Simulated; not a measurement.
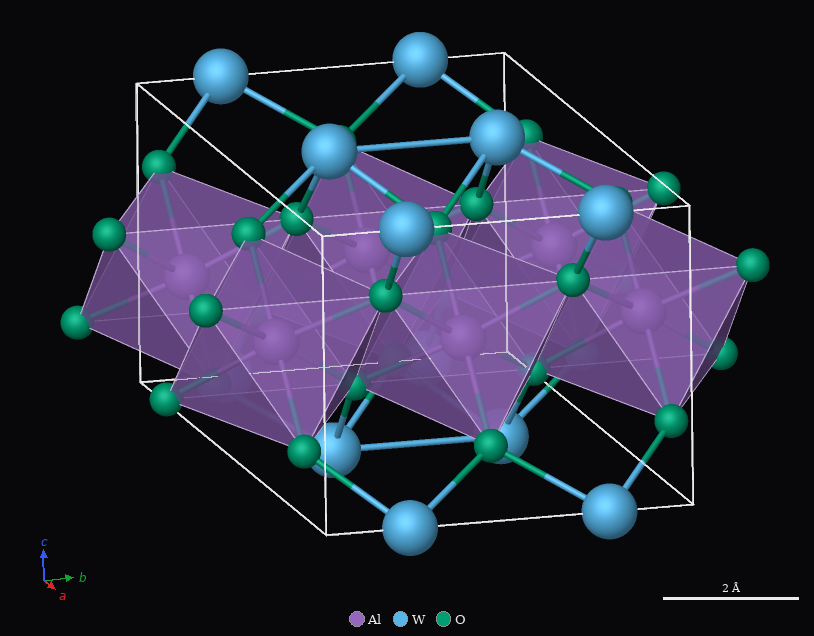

This polyhedral model is shown slightly off an axis. Atoms at the boundary of the conventional unit cell (the box) are drawn once for each face, edge or corner they touch. A few atoms beyond the faces are included. Cell: a = 9.09 Å, b = 5.72 Å, c = 4.55 Å, α = 90.00°, β = 92.29°, γ = 90.00°.

Provenance: a structure as deposited in the Crystallography Open Database, scaled to 100.9 % of the listed volume; not relaxed. A calculation with the program used it as input.

### Describe the crystal.

The formula is AlWO$_{4}$. The structure has C2/m (No. 12) symmetry and a base-centred monoclinic lattice. One cell contains 4 Al, 4 W, 16 O, 24 atoms in all. The polyhedra are AlO6 octahedra; they share edges. Around each Al lie six O in a distorted octahedral arrangement at about 1.9 Å. The W atoms are each bonded to six O and one W (about 1.9 to 2.0 Å to O, 2.6 Å to W). O takes three kinds of site: 8j with two Al and one W (about 1.9 Å to Al, 1.9 Å to W); 4i with two W and one Al (about 2.0 Å to W, 1.9 Å to Al); 4i with two W and one Al (about 2.0 Å to W, 1.9 Å to Al). Some metal-metal contacts may not be counted. The bonds build a three-dimensional framework.

Run with DFT, PAW plane waves, PBE and these settings: 420 eV cutoff, k-points about 0.28 Å⁻¹ apart, Gaussian smearing of 0.042 eV, no spin polarisation.

### Is the electronic structure metallic or gapped?

A semiconductor at this level, with a gap of 1.18 eV on the k-mesh.

### What are the atomic charges by Bader's partition?

Al +2.56 e; W +2.67 e; O -1.38 to -1.19 e.

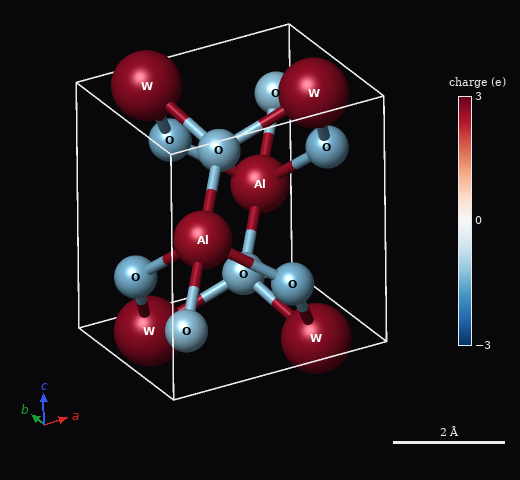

The atoms coloured by those charges. The run's cell of 12 atoms is drawn, so axes and origin can differ from the first picture.

### Is the structure in equilibrium?

No. The largest force is 0.62 eV/Å, on O. The pressure is 8.9 GPa, so the cell would expand.

Cost: the run behind this (12 atoms in its input) took 2 min of wall time on one thread (processor not recorded). The program was a development build.
